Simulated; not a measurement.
# Run report: SnO2, geometry relaxation (part 3 of 3)

SnO2 (slab, 24 atoms in the cell); DFT PBE, scalar-relativistic, plane waves, PAW, no spin polarisation; cutoff 420 eV, 3×2×1 k-mesh, Gaussian smearing of 0.05 eV. The structure derives from an entry of the Crystallography Open Database. The input holds or restrains some coordinates. It belongs to a series of runs on one base structure; here: clean slab, lower planes held.

Geometry of the input (Å; fractional positions):
```
6.4760  0.0000  0.0000
0.0000  6.8274  0.0000
0.0000  0.0000  22.0545
O  0.0000  0.0000  0.3627
O  0.5000  0.0000  0.3627
Sn 0.0000  0.5000  0.4226
Sn 0.5000  0.5000  0.4226
Sn 0.2500  0.0000  0.4226
Sn 0.7500  0.0000  0.4226
O  0.2500  0.3066  0.4226
O  0.7500  0.3066  0.4226
O  0.2500  0.6934  0.4226
O  0.7500  0.6934  0.4226
O  0.0000  0.0000  0.4825
O  0.5000  0.0000  0.4825
O  0.0000  0.5000  0.5175
O  0.5000  0.5000  0.5175
Sn 0.0000  0.0000  0.5774
Sn 0.5000  0.0000  0.5774
Sn 0.2500  0.5000  0.5774
Sn 0.7500  0.5000  0.5774
O  0.2500  0.8066  0.5774
O  0.7500  0.8066  0.5774
O  0.2500  0.1934  0.5774
O  0.7500  0.1934  0.5774
O  0.0000  0.5000  0.6373
O  0.5000  0.5000  0.6373
```

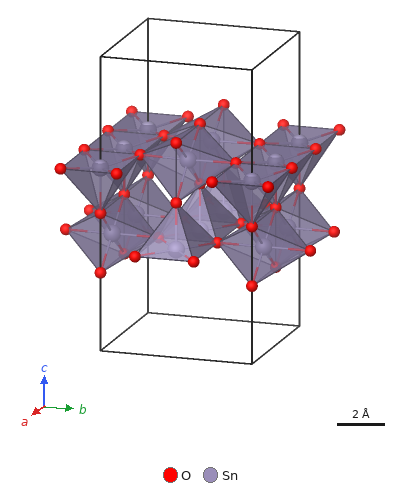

**Figure 1.** The geometry at step 3 of the log (polyhedral view of the cell of the calculation, with the vacuum cut short, seen slightly off an axis; polyhedra are completed across the faces of the cell).

The program's output, continued:
```
  k-point 1: bands = ["-23.9632", "-23.8080", "-23.7749", "-23.7440", "-23.4461", "-23.4167", "-23.2347", "-23.2313", "-23.2167", "-23.1987", "-23.1839", "-23.1349", "-23.1158", "-23.0962", "-23.0714", "-23.0672", "-23.0410", "-23.0343", "-22.9702", "-22.8709", "-22.7884", "-22.6720", "-22.5021", "-22.4784", "-22.3719", "-22.1431", "-22.0878", "-22.0869", "-22.0623", "-22.0580", "-22.0467", "-21.9728", "-21.9301", "-21.8912", "-21.8743", "-21.8547", "-21.8395", "-21.8394", "-21.7533", "-21.6687", "-20.8219", "-20.5589", "-20.3067", "-20.0654", "-19.9514", "-19.7534", "-19.3837", "-18.9308", "-18.6951", "-18.4018", "-18.3772", "-18.1153", "-17.6881", "-17.4342", "-16.8364", "-16.6996", "-9.8312", "-9.7405", "-9.2360", "-9.1922", "-9.1156", "-8.5364", "-7.9440", "-7.7780", "-7.5831", "-7.4800", "-7.3991", "-7.0867", "-6.1753", "-6.1006", "-5.9165", "-5.8901", "-5.8548", "-5.8531", "-5.6629", "-5.4121", "-5.2220", "-4.8780", "-4.6753", "-4.6029", "-4.4598", "-4.3484", "-4.2574", "-4.2344", "-4.2002", "-4.1509", "-4.0134", "-3.7109", "-3.6293", "-3.6106", "-3.5883", "-3.3288", "-3.2063", "-3.1946", "-2.7287", "-2.6911", "-2.6339", "-2.6055", "-2.4442", "-2.4345", "-2.3658", "-2.1698", "-2.1547", "-1.9245", "-0.7838", "-0.2264", "0.3296", "1.5834", "1.6120", "1.7282", "3.3858", "3.5786", "3.6268", "3.6403", "4.0090", "4.2037", "4.2929", "4.5496", "4.6348", "4.6861", "4.7492", "4.9102", "5.7173", "5.7523", "6.1524", "6.2241", "6.5118", "6.5254"]
  k-point 2: bands = ["-23.7625", "-23.7350", "-23.6677", "-23.5949", "-23.5114", "-23.5014", "-23.4359", "-23.2756", "-23.2027", "-23.1964", "-23.1950", "-23.1876", "-23.1555", "-23.1153", "-23.0798", "-23.0764", "-23.0477", "-23.0387", "-22.9917", "-22.9398", "-22.6982", "-22.6212", "-22.5622", "-22.4135", "-22.3826", "-22.2783", "-22.2451", "-22.0908", "-22.0581", "-22.0581", "-22.0506", "-22.0380", "-21.9943", "-21.9654", "-21.8609", "-21.8507", "-21.8435", "-21.8186", "-21.7749", "-21.7443", "-20.7830", "-20.3292", "-20.0019", "-19.8569", "-19.6328", "-19.2755", "-19.2685", "-19.1941", "-18.9968", "-18.6342", "-18.5385", "-18.3469", "-17.5978", "-17.3095", "-17.0978", "-16.9222", "-9.9518", "-9.8509", "-9.6191", "-9.1365", "-8.8433", "-8.2778", "-8.1458", "-6.8376", "-6.8030", "-6.7599", "-6.4203", "-6.3070", "-6.2911", "-6.1686", "-5.9274", "-5.7237", "-5.7202", "-5.7132", "-5.6838", "-5.5706", "-5.3367", "-5.1794", "-5.0721", "-5.0355", "-5.0131", "-4.9251", "-4.7736", "-4.6272", "-4.4480", "-4.4362", "-4.1106", "-3.9690", "-3.8758", "-3.7125", "-3.7093", "-3.5934", "-3.4473", "-3.3504", "-2.9842", "-2.9247", "-2.6382", "-2.6061", "-2.5598", "-2.4457", "-2.0900", "-2.0888", "-1.9149", "-1.8887", "-0.7113", "0.0624", "0.1073", "1.2522", "2.2119", "2.3512", "2.5950", "2.8856", "4.1925", "4.3002", "4.4091", "4.4501", "4.5795", "4.7706", "4.9079", "5.3532", "5.5051", "5.6539", "5.9466", "6.0163", "6.0970", "6.1088", "6.1432", "6.6233"]
  k-point 3: bands = ["-23.8223", "-23.6964", "-23.6499", "-23.6362", "-23.4952", "-23.4942", "-23.4767", "-23.3037", "-23.2025", "-23.1965", "-23.1949", "-23.1876", "-23.1555", "-23.1132", "-23.0769", "-23.0708", "-23.0477", "-23.0388", "-22.9914", "-22.9389", "-22.6551", "-22.5843", "-22.4399", "-22.3859", "-22.3756", "-22.2830", "-22.1485", "-22.0848", "-22.0595", "-22.0574", "-22.0506", "-22.0370", "-21.9944", "-21.9655", "-21.8560", "-21.8510", "-21.8435", "-21.8181", "-21.7753", "-21.7443", "-20.6049", "-20.4884", "-20.3680", "-20.2484", "-19.7871", "-19.4944", "-19.4730", "-18.9427", "-18.7794", "-18.5195", "-18.2832", "-18.1667", "-17.4951", "-17.2721", "-17.0601", "-16.9033", "-9.5645", "-9.4835", "-9.2420", "-9.2385", "-8.6960", "-8.2043", "-7.9689", "-7.7625", "-7.6496", "-7.5016", "-6.9318", "-6.8226", "-6.7227", "-6.5803", "-6.4533", "-6.2003", "-5.9646", "-5.6684", "-5.5388", "-5.3701", "-5.3414", "-5.3375", "-4.8785", "-4.5472", "-4.4491", "-4.3278", "-4.3176", "-4.2280", "-4.1167", "-4.1068", "-4.0872", "-3.9187", "-3.5902", "-3.5890", "-3.4297", "-3.3387", "-3.3015", "-3.2454", "-3.0732", "-2.9596", "-2.6328", "-2.5523", "-2.5430", "-2.4075", "-2.2559", "-2.2347", "-2.0439", "-1.9735", "-0.4962", "0.0519", "0.2921", "1.2641", "2.2161", "2.2648", "3.1150", "3.2830", "4.1939", "4.3452", "4.4000", "4.6352", "4.6544", "4.6768", "5.0558", "5.3571", "5.4135", "5.4764", "5.9076", "5.9724", "5.9767", "6.1001", "6.5136", "6.5500"]
--- Relaxed structure (4 steps of the walk, 4 accepted, 0 SCFs on fresh bases) ---
  F+E_penalty+E_count = -57265.50116943 eV   max|allowed force component| = 2.216e-2 eV/Å
  atoms:
    - { symbol: O, position: [0.0, 0.0, 0.3627381896] }
    - { symbol: O, position: [0.5, 0.0, 0.3627381896] }
    - { symbol: Sn, position: [0.0, 0.5, 0.4226074734] }
    - { symbol: Sn, position: [0.5, 0.5, 0.4226074734] }
    - { symbol: Sn, position: [0.25, 0.0, 0.4226074734] }
    - { symbol: Sn, position: [0.7500000000000001, 0.0, 0.4226074734] }
    - { symbol: O, position: [0.25, 0.3066050869, 0.4226074734] }
    - { symbol: O, position: [0.7500000000000001, 0.3066050869, 0.4226074734] }
    - { symbol: O, position: [0.25, 0.6933949131, 0.4226074734] }
    - { symbol: O, position: [0.7500000000000001, 0.6933949131, 0.4226074734] }
    - { symbol: O, position: [0.0, 0.0, 0.4824767572] }
    - { symbol: O, position: [0.5, 0.0, 0.4824767572] }
    - { symbol: O, position: [1.4590982455886279e-34, 0.5, 0.5165401516512249] }
    - { symbol: O, position: [0.5, 0.5, 0.5165401516512249] }
    - { symbol: Sn, position: [-7.425601899524291e-34, 2.820880985010972e-35, 0.5738759119990116] }
    - { symbol: Sn, position: [0.5, 2.820880985010972e-35, 0.5738759119990116] }
    - { symbol: Sn, position: [0.25, 0.5, 0.5841929625954404] }
    - { symbol: Sn, position: [0.7500000000000001, 0.5, 0.5841929625954404] }
    - { symbol: O, position: [0.25, 0.8145040978073558, 0.5862213190300584] }
    - { symbol: O, position: [0.7500000000000001, 0.8145040978073558, 0.5862213190300584] }
    - { symbol: O, position: [0.25, 0.18549590219264425, 0.5862213190300584] }
    - { symbol: O, position: [0.7500000000000001, 0.18549590219264425, 0.5862213190300584] }
    - { symbol: O, position: [4.609635221732226e-34, 0.5, 0.6377116226061645] }
    - { symbol: O, position: [0.5, 0.5, 0.6377116226061645] }
```

Trajectory as extended XYZ (Å, eV, eV/Å), 4 frames, from step=1 to step=4:
```
24
Lattice="6.4760 0.0000 0.0000 0.0000 6.8274 0.0000 0.0000 0.0000 22.0545" Properties=species:S:1:pos:R:3:forces:R:3 step=1 energy=-57264.51574
O     0.0000    0.0000    8.0000    0.0000   0.0000   1.1708
O     3.2380    0.0000    8.0000    0.0000   0.0000   1.1708
Sn    0.0000    3.4137    9.3204    0.0000   0.0000   2.0737
Sn    3.2380    3.4137    9.3204    0.0000   0.0000   2.0737
Sn    1.6190    0.0000    9.3204    0.0000   0.0000  -2.6862
Sn    4.8570    0.0000    9.3204    0.0000   0.0000  -2.6862
O     1.6190    2.0933    9.3204    0.0000   1.2546  -0.6858
O     4.8570    2.0933    9.3204    0.0000   1.2546  -0.6858
O     1.6190    4.7341    9.3204    0.0000  -1.2546  -0.6858
O     4.8570    4.7341    9.3204    0.0000  -1.2546  -0.6858
O     0.0000    0.0000   10.6408    0.0000   0.0000   1.4590
O     3.2380    0.0000   10.6408    0.0000   0.0000   1.4590
O     0.0000    3.4137   11.4137    0.0000   0.0000  -1.4589
O     3.2380    3.4137   11.4137    0.0000   0.0000  -1.4589
Sn    0.0000    0.0000   12.7341    0.0000   0.0000  -2.0738
Sn    3.2380    0.0000   12.7341    0.0000   0.0000  -2.0738
Sn    1.6190    3.4137   12.7341    0.0000   0.0000   2.6862
Sn    4.8570    3.4137   12.7341    0.0000   0.0000   2.6862
O     1.6190    5.5070   12.7341    0.0000   1.2546   0.6858
O     4.8570    5.5070   12.7341    0.0000   1.2546   0.6858
O     1.6190    1.3204   12.7341    0.0000  -1.2546   0.6858
O     4.8570    1.3204   12.7341    0.0000  -1.2546   0.6858
O     0.0000    3.4137   14.0545    0.0000   0.0000  -1.1709
O     3.2380    3.4137   14.0545    0.0000   0.0000  -1.1709
24
Lattice="6.4760 0.0000 0.0000 0.0000 6.8274 0.0000 0.0000 0.0000 22.0545" Properties=species:S:1:pos:R:3:forces:R:3 step=2 energy=-57265.43317
O     0.0000    0.0000    8.0000    0.0000   0.0000   1.2634
O     3.2380    0.0000    8.0000    0.0000   0.0000   1.2634
Sn    0.0000    3.4137    9.3204    0.0000   0.0000   2.6355
Sn    3.2380    3.4137    9.3204    0.0000   0.0000   2.6355
Sn    1.6190    0.0000    9.3204    0.0000   0.0000  -3.0868
Sn    4.8570    0.0000    9.3204    0.0000   0.0000  -3.0868
O     1.6190    2.0933    9.3204    0.0000   1.1328  -0.7334
O     4.8570    2.0933    9.3204    0.0000   1.1328  -0.7334
O     1.6190    4.7341    9.3204    0.0000  -1.1328  -0.7334
O     4.8570    4.7341    9.3204    0.0000  -1.1328  -0.7334
O     0.0000    0.0000   10.6408    0.0000   0.0000   1.0919
O     3.2380    0.0000   10.6408    0.0000   0.0000   1.0919
O     0.0000    3.4137   11.4256    0.0000   0.0000  -0.6489
O     3.2380    3.4137   11.4256    0.0000   0.0000  -0.6489
Sn    0.0000    0.0000   12.6709    0.0000   0.0000  -0.2753
Sn    3.2380    0.0000   12.6709    0.0000   0.0000  -0.2753
Sn    1.6190    3.4137   12.8665    0.0000   0.0000   0.9178
Sn    4.8570    3.4137   12.8665    0.0000   0.0000   0.9178
O     1.6190    5.5516   12.9055    0.0000   0.2316   0.0653
O     4.8570    5.5516   12.9055    0.0000   0.2316   0.0653
O     1.6190    1.2758   12.9055    0.0000  -0.2316   0.0653
O     4.8570    1.2758   12.9055    0.0000  -0.2316   0.0653
O     0.0000    3.4137   14.0971    0.0000   0.0000  -0.5625
O     3.2380    3.4137   14.0971    0.0000   0.0000  -0.5625
24
Lattice="6.4760 0.0000 0.0000 0.0000 6.8274 0.0000 0.0000 0.0000 22.0545" Properties=species:S:1:pos:R:3:forces:R:3 step=3 energy=-57265.50055
O     0.0000    0.0000    8.0000    0.0000   0.0000   1.2985
O     3.2380    0.0000    8.0000    0.0000   0.0000   1.2985
Sn    0.0000    3.4137    9.3204    0.0000   0.0000   2.4495
Sn    3.2380    3.4137    9.3204    0.0000   0.0000   2.4495
Sn    1.6190    0.0000    9.3204    0.0000   0.0000  -3.2262
Sn    4.8570    0.0000    9.3204    0.0000   0.0000  -3.2262
O     1.6190    2.0933    9.3204    0.0000   1.0736  -0.7638
O     4.8570    2.0933    9.3204    0.0000   1.0736  -0.7638
O     1.6190    4.7341    9.3204    0.0000  -1.0736  -0.7638
O     4.8570    4.7341    9.3204    0.0000  -1.0736  -0.7638
O     0.0000    0.0000   10.6408    0.0000   0.0000   0.9973
O     3.2380    0.0000   10.6408    0.0000   0.0000   0.9973
O     0.0000    3.4137   11.3925    0.0000   0.0000  -0.0333
O     3.2380    3.4137   11.3925    0.0000   0.0000  -0.0333
Sn    0.0000    0.0000   12.6557    0.0000   0.0000  -0.0087
Sn    3.2380    0.0000   12.6557    0.0000   0.0000  -0.0087
Sn    1.6190    3.4137   12.8806    0.0000   0.0000  -0.0450
Sn    4.8570    3.4137   12.8806    0.0000   0.0000  -0.0450
O     1.6190    5.5633   12.9262    0.0000  -0.0540   0.0094
O     4.8570    5.5633   12.9262    0.0000  -0.0540   0.0094
O     1.6190    1.2641   12.9262    0.0000   0.0540   0.0094
O     4.8570    1.2641   12.9262    0.0000   0.0540   0.0094
O     0.0000    3.4137   14.0555    0.0000   0.0000   0.0784
O     3.2380    3.4137   14.0555    0.0000   0.0000   0.0784
24
Lattice="6.4760 0.0000 0.0000 0.0000 6.8274 0.0000 0.0000 0.0000 22.0545" Properties=species:S:1:pos:R:3:forces:R:3 step=4 energy=-57265.50117
O     0.0000    0.0000    8.0000    0.0000   0.0000   1.2987
O     3.2380    0.0000    8.0000    0.0000   0.0000   1.2987
Sn    0.0000    3.4137    9.3204    0.0000   0.0000   2.4528
Sn    3.2380    3.4137    9.3204    0.0000   0.0000   2.4528
Sn    1.6190    0.0000    9.3204    0.0000   0.0000  -3.2289
Sn    4.8570    0.0000    9.3204    0.0000   0.0000  -3.2289
O     1.6190    2.0933    9.3204    0.0000   1.0726  -0.7651
O     4.8570    2.0933    9.3204    0.0000   1.0726  -0.7651
O     1.6190    4.7341    9.3204    0.0000  -1.0726  -0.7651
O     4.8570    4.7341    9.3204    0.0000  -1.0726  -0.7651
O     0.0000    0.0000   10.6408    0.0000   0.0000   1.0170
O     3.2380    0.0000   10.6408    0.0000   0.0000   1.0170
O     0.0000    3.4137   11.3920    0.0000   0.0000   0.0222
O     3.2380    3.4137   11.3920    0.0000   0.0000   0.0222
Sn    0.0000    0.0000   12.6565    0.0000   0.0000  -0.0077
Sn    3.2380    0.0000   12.6565    0.0000   0.0000  -0.0077
Sn    1.6190    3.4137   12.8841    0.0000   0.0000  -0.0096
Sn    4.8570    3.4137   12.8841    0.0000   0.0000  -0.0096
O     1.6190    5.5610   12.9288    0.0000   0.0103  -0.0002
O     4.8570    5.5610   12.9288    0.0000   0.0103  -0.0002
O     1.6190    1.2665   12.9288    0.0000  -0.0103  -0.0002
O     4.8570    1.2665   12.9288    0.0000  -0.0103  -0.0002
O     0.0000    3.4137   14.0644    0.0000   0.0000  -0.0141
O     3.2380    3.4137   14.0644    0.0000   0.0000  -0.0141
```

Summary:

| quantity | value |
| --- | --- |
| outcome | converged under the restraints of the input |
| electrons treated | 208 |
| free energy | −57265.5012 eV |
| vacuum level above the Fermi level, top face | 6.87 eV |
| vacuum level above the Fermi level, bottom face | 6.62 eV |
| Fermi energy | −1.655 eV |
| gap on the k-point mesh | 0.46 eV |
| final volume | 975.12 Å³ |
| vacuum level above the Fermi level (upper face) | 6.87 eV |
| largest force (length of the vector) at the end, held atoms and coordinates included | 3.229 eV/Å |
| hardware | 4 threads of Arm Neoverse V2, 24 GiB of memory available, shared host |
| wall time | 74 s (CPU time 3.9 min) |
| peak memory | 2 GiB |

Notes:

Warnings of the run: the exchange-correlation potential is rough where the density is thin.
